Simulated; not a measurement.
```xyz
8
Lattice="6.0993 0.0000 0.0000 0.0000 0.0000 -6.0993 0.0000 6.0993 0.0000" Properties=species:S:1:pos:R:3 pbc="T T T"
Cd    3.0497    0.0000   -3.0497
Cd    0.0000    3.0497   -3.0497
Cd    0.0000    0.0000    0.0000
Cd    3.0497    3.0497    0.0000
Se    1.5248    1.5248   -4.5745
Se    4.5745    4.5745   -4.5745
Se    4.5745    1.5248   -1.5248
Se    1.5248    4.5745   -1.5248
```

Space group F-43m; a cell that goes back to a database of computed crystals (as listed there, or changed since), not necessarily the ambient phase.

Theory: Kohn-Sham DFT of a periodic cell, r2SCAN-EpsX, built-in PAW.

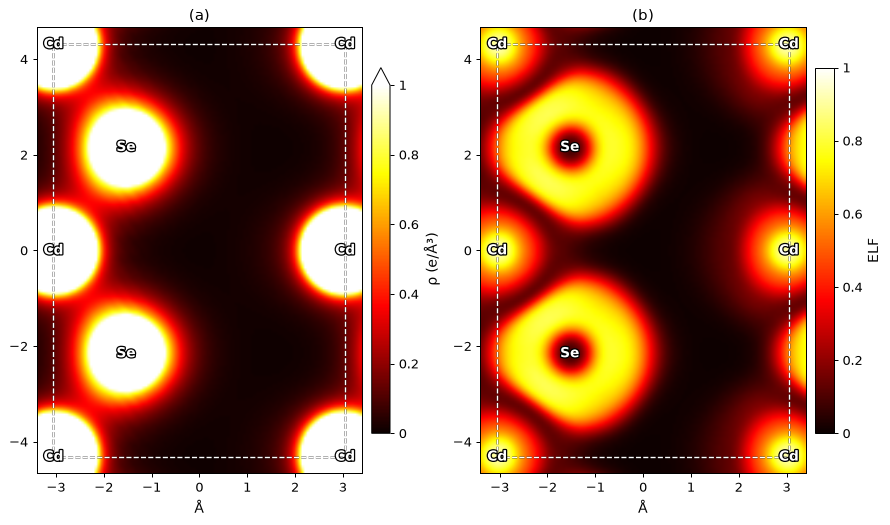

CdSe. (a) valence pseudo-density; (b) ELF on the (011) plane of the conventional cell.

**Read the bonding off the picture.**

- Atoms in the plane: Cd and Se.
- Cd–Se (2.64 Å): ρ is about 0.38 e/Å³ halfway; the ELF is about 0.40 at the midpoint.
- Between the atoms the lowest density in this plane is 0.009 e/Å³.
- The features right at Cd lie inside the PAW spheres, where the map follows smoothed inner orbitals and isn't to be read closely.

**Does the calculation give a band gap?**

It is gapped, with a Kohn–Sham gap of 1.9 eV on the k-point mesh, an upper bound to the gap of this method.

Time and hardware: the r2SCAN-EpsX single point behind this (2 atoms in its input) took 27 s of wall time on 2 threads of Intel Xeon 6975P-C (Granite Rapids), with a peak memory of 1.2 GiB. The command was `dft run input.yaml --threads 2 --pin off --max-ram 5632MiB --backend cpu --events-out ev --progress --plain --runs-dir out`. The host was shared, so the time is rough. The program was a development build.
